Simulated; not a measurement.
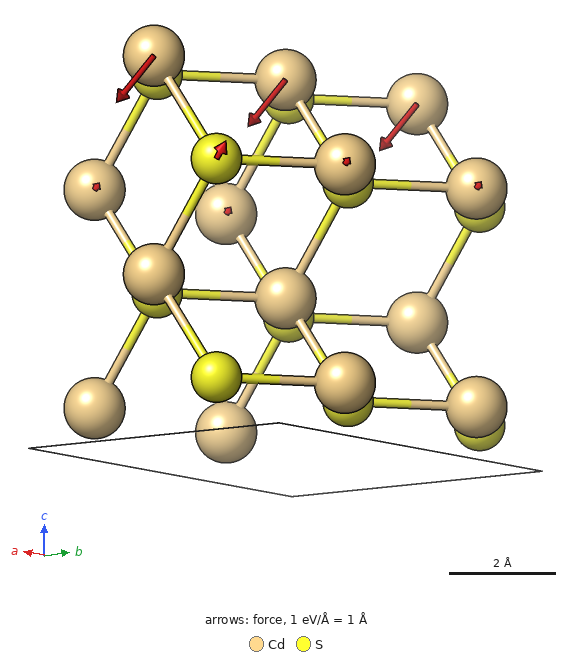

Starting geometry of a slab of composition CdS (cut from the F-43m phase) with the computed forces as red arrows. A ball-and-stick model of the cell of the calculation, outlined in the plane, without the vacuum (origin shifted), seen from a free direction.

Case: clean slab, lower planes held. The slab is the (1 1 0) face of CdS. 8 atoms are held fixed.

Level of theory: DFT PBE, scalar-relativistic, plane waves, PAW.

Input file:
```yaml
crystal:
  lattice:
    - [8.3809955899, 0.0, 0.0]
    - [0.0, 5.9262588147, 0.0]
    - [0.0, 0.0, 22.2857466924]
  atoms:
    - { symbol: Cd, position: [0.25, 0.5, 0.358973837] }
    - { symbol: Cd, position: [0.75, 0.5, 0.358973837] }
    - { symbol: S, position: [0.5, 0.25, 0.358973837] }
    - { symbol: S, position: [0.0, 0.25, 0.358973837] }
    - { symbol: Cd, position: [0.5, 0.0, 0.452991279] }
    - { symbol: Cd, position: [0.0, 0.0, 0.452991279] }
    - { symbol: S, position: [0.75, 0.75, 0.452991279] }
    - { symbol: S, position: [0.25, 0.75, 0.452991279] }
    - { symbol: Cd, position: [0.75, 0.5, 0.547008721] }
    - { symbol: Cd, position: [0.25, 0.5, 0.547008721] }
    - { symbol: S, position: [0.0, 0.25, 0.547008721] }
    - { symbol: S, position: [0.5, 0.25, 0.547008721] }
    - { symbol: Cd, position: [0.0, 0.0, 0.641026163] }
    - { symbol: Cd, position: [0.5, 0.0, 0.641026163] }
    - { symbol: S, position: [0.25, 0.75, 0.641026163] }
    - { symbol: S, position: [0.75, 0.75, 0.641026163] }
basis:
  ecutwfc: 420
kpoints:
  mp_grid: { grid: [2, 3, 1] }
hamiltonian:
  xc: pbe
scf:
  occupations: { method: gaussian, width: 0.05 }
output:
  forces: true
  eigenvalues: true
  write_density: true
  write_potential: true
  elf: true
  volumetric_format: npy
relax:
  adjacent_minimum: "off"
  f_tol: 0.03
  max_steps: 70
  constraints: [{ sites: [0, 1, 2, 3, 4, 5, 6, 7] }]
efield:
  axis: 3
  dipole_correction: true
  ramp_width: 0.04
```

Run as
```bash
dft run input.yaml --threads 4 --pin off --max-ram 10240MiB --backend cpu --events-out ev --progress --plain --runs-dir out
```

**What follows when this structure is relaxed?**

It isn't relaxed: the largest force vector, on Cd atoms, is 1.24 eV/Å. The final displacements follow the starting forces only in part (cosine between the two patterns 0.81). Over 4 geometry steps the energy falls by 0.715 eV per cell of the calculation. Largest force component left free by the constraints: 0.91 eV/Å at the start, 0.0089 eV/Å at the end. The largest moves, 0.57 Å, are those of Cd13 and Cd14. Cd14 goes at 41° to the normal (−c side). Largest moves by element: Cd 0.57 Å, S 0.16 Å. The lattice vectors keep their values. Near-neighbour distances that change, for instance: Cd13–S15 2.566 → 2.479 Å, S7–Cd9 2.566 → 2.629 Å, S11–Cd13 2.566 → 2.505 Å, Cd10–S15 2.566 → 2.544 Å. Among the angles between lasting bonds that change: Cd10–S15–Cd13 109.5° → 94.0°, Cd5–S12–Cd14 109.5° → 96.0°, S11–Cd13–S15 109.5° → 120.9°.

Cost: a run of the PBE relaxation behind this (16 atoms in its input) took 24 s on 4 threads of AMD EPYC 9R45 (Zen 5), with a peak memory of 2.3 GiB. The host was shared, and the program was a development build.
